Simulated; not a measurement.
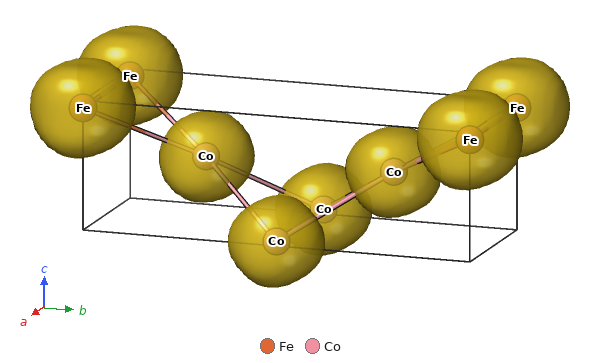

*FeCo$_{3}$. Isosurface of the spin density at +0.1 e/Å³ (yellow), seen slightly off an axis. Sticks mark near contacts.*

Space group Pmm2; a point of a scan over the structure, not its minimum; a structure from a database of computed crystals, not necessarily the ambient phase; changed on purpose from its base cell (mode 4 frozen in at -0.140 Å, normal strain along x -0.0700); not relaxed (largest force 0.6 eV/Å); computed pressure about 19 GPa in this cell; the SCF solution may not be the lowest one; PAW files of the earlier set (soft_1); spin-polarised.

All numbers below come from DFT PBE, scalar-relativistic, plane waves, PAW.

Where is the spin, and how is it ordered?

Answer. The largest spin moments sit on Fe: +2.4 μB; Co: +1.7 μB (×3) in one cell of 4 atoms: parallel moments (a ferromagnetic arrangement) in this solution. The cell of the calculation (4 atoms) carries 7.2 μB of net spin moment.

Time and hardware: a run of the PBE single point behind this (4 atoms in its input) needed 2.5 min (wall time) on 4 threads of Arm Neoverse V1, with a peak memory of 1.8 GiB. The host was shared, and the program was a development build.
